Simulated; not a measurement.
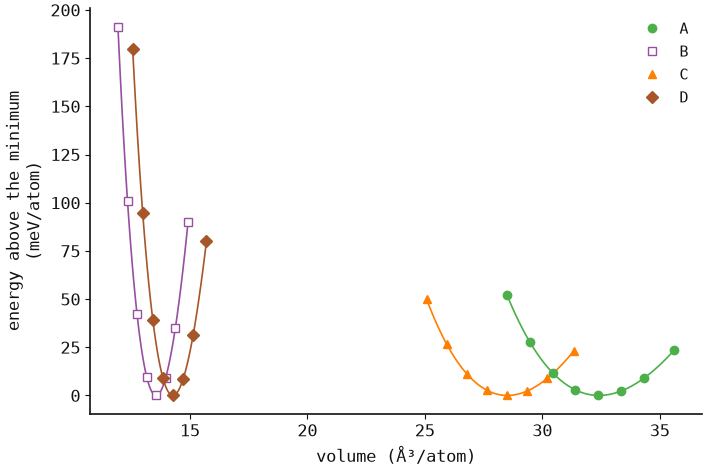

The plot gives the computed energy above the minimum against volume, with one curve for each compound, for CaCd, GaIr, SrHg and VRu (all in space group Pm-3m (No. 221)). The labels are replaced by letters.

How it was computed, with an electronic-structure code: third-order Birch-Murnaghan fit to density functional energies at scaled volumes of the given relaxed cell, shape and atoms relaxed at each volume (as far as symmetry leaves them free); energies count from the fitted minimum; plane waves with PAW datasets, Γ-centred k mesh. Level: PBE, no spin polarisation.

```
       setting     value
   wave cutoff    420 eV
   occupations  Gaussian
smearing width    0.1 eV
```

> Which letter stands for which compound?

A: SrHg; B: VRu; C: CaCd; D: GaIr.

Run times: 31 of the runs behind this (inputs of 2 atoms) took 1.9 to 46 s of wall time each (median 5.3 s), on 1 to 4 threads of various AMD EPYC and Arm Neoverse processors (where recorded). Some hosts were shared with other jobs. The program was a development build.
